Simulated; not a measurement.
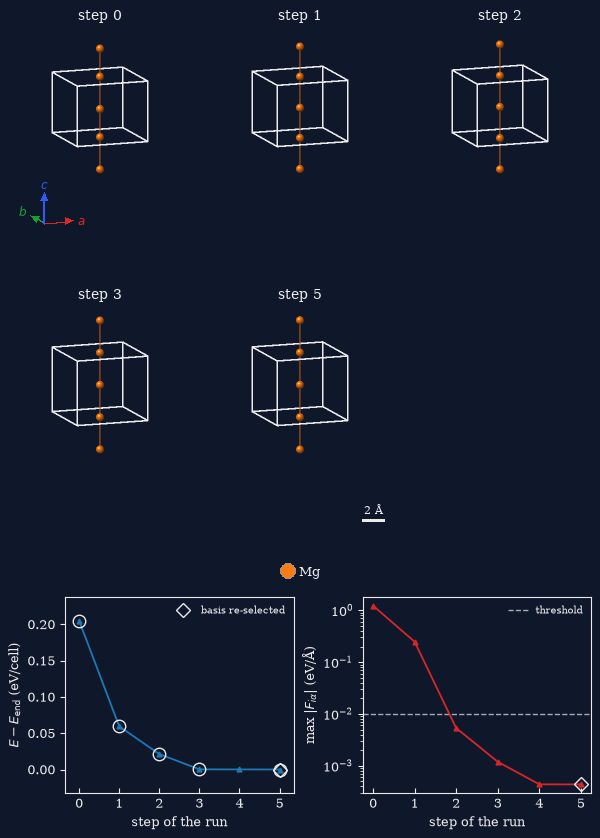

Frames of a relaxation of a wire of composition Mg, marked on the history of the run. The picture is a ball-and-stick view of the cell of the calculation, with the vacuum cut short, seen slightly off an axis.

Case: dimerised chain of atoms.

These are results of DFT PBE, scalar-relativistic, plane waves, PAW, not measurements. (plane-wave cutoff 420 eV; k-point mesh 1 × 1 × 11; occupations gaussian; smearing width 0.05 eV; collinear spin; cell relaxed at fixed a, b, alpha, beta, gamma; force threshold 0.01 eV/Å; at most 45 steps)

Describe the path.

Answer. The largest moves relative to the structure's centre, 0.11 Å, are those of Mg atoms. Along the periodic axis the drawn cell goes c 5.756 → 6.154 Å (+6.9 %). Some distances before and after: Mg–Mg 2.676 → 3.077 Å. Over 4 accepted moves (5 points after the start) the energy falls by 0.205 eV per cell of the calculation. Largest force component: 1.2 eV/Å at the start, 0.00044 eV/Å at the end. At 1 point the geometry stayed and the basis and grid were re-selected for the new cell (energy shift of 0.1 meV per cell of the calculation at most each time). The program noted that the starting moments weren't kept. Energy changes below include the shifts from bases selected anew. From step 0 to 1: Mg atoms move most (0.08 Å), energy −0.146 eV per cell of the calculation. From step 1 to 2: Mg atoms move most (0.02 Å), energy −38.3 meV per cell of the calculation. From step 2 to 3: energy −21.1 meV per cell of the calculation. From step 3 to 5: energy −0.2 meV per cell of the calculation.

```
step  E − E(0), meV/atom  largest force component, eV/Å                      note
   0                0.00                         1.2290                          
   1              -72.82                         0.2481                          
   2              -91.96                         0.0054                          
   3             -102.49                         0.0012                          
   4             -102.55                         0.0004                          
   5             -102.60                         0.0004  same geometry, new basis
```

Limits of the set-up: the k-point mesh may be coarse for a cell with partly filled bands.

Timing: the PBE cell relaxation behind this (2 atoms in its input) took 58 s (wall time) on 2 threads of Intel Xeon Platinum 8259CL (Skylake/Cascade Lake), with a peak memory of 0.69 GiB. Launch command: `dft run input.yaml --threads 2 --pin off --max-ram 5120MiB --backend cpu --events-out ev --progress --plain --runs-dir out`. The host was shared, so the time is rough. The program was a development build.
